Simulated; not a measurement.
System: Ni$_{3}$Te$_{4}$.

Input file:

```
crystal:
  lattice:
    - [6.3176238156, -1.97644255, 0.0]
    - [6.3176238156, 1.97644255, 0.0]
    - [-3.5521038404, 0.0, 5.6970593249]
  atoms:
    - { symbol: Ni, position: [0.0, 0.0, 0.0] }
    - { symbol: Ni, position: [0.25218933, 0.25218933, 0.23948145] }
    - { symbol: Ni, position: [0.74781067, 0.74781067, 0.76051855] }
    - { symbol: Te, position: [0.12400617, 0.12400617, 0.78326882] }
    - { symbol: Te, position: [0.6299372, 0.6299372, 0.29399797] }
    - { symbol: Te, position: [0.3700628, 0.3700628, 0.70600203] }
    - { symbol: Te, position: [0.87599383, 0.87599383, 0.21673118] }
basis:
  ecutwfc: 420
kpoints:
  mp_grid: { grid: [10, 10, 6] }
hamiltonian:
  xc: pbe
scf:
  occupations: { method: gaussian, width: 0.1 }
output:
  forces: true
  stress: true
  eigenvalues: true
  write_density: true
  write_potential: true
  elf: true
  volumetric_format: npy
relax:
  adjacent_minimum: "off"
  f_tol: 0.01
  max_steps: 40
```

Launched as:

```sh
dft run input.yaml --threads 2 --pin off --max-ram 5120MiB --backend cpu --events-out ev --progress --plain --runs-dir out
```

Below, planes, directions and counts refer to the conventional cell (a = 12.64 Å, b = 3.95 Å, c = 6.71 Å, α = 90.00°, β = 121.94°, γ = 90.00°).

The fields are those of the relaxed geometry.

Space group C2/m; a cell that goes back to a database of computed crystals (as listed there, or changed since), not necessarily the ambient phase; computed without spin polarisation.

These are results of DFT PBE, scalar-relativistic, plane waves, PAW, not measurements.

What will maps of the valence pseudo-density and electron localisation function show?

Answer. Ni–Te (2.66 Å): ρ is about 0.38 e/Å³ halfway; the ELF is about 0.55 at the midpoint.

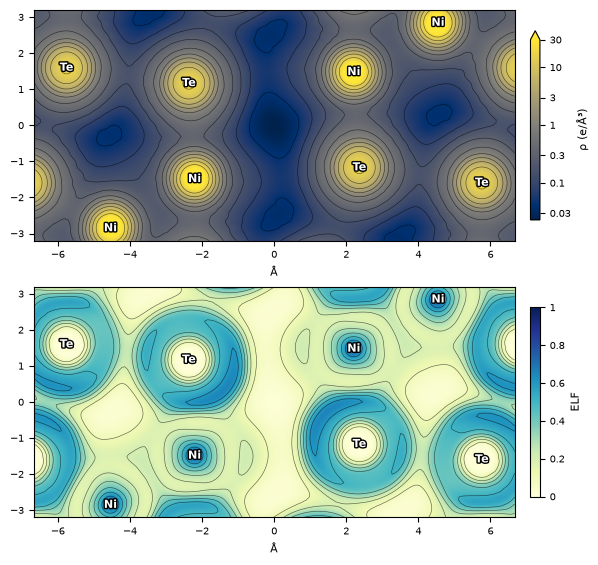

Computed valence pseudo-density and electron localisation function on the (010) plane of the conventional cell, in this order. 

The PBE relaxation behind this (7 atoms in its input) took 4.6 min (wall time) on 2 threads of Arm Neoverse V1. The host was shared, so the time is rough. The program was a development build.
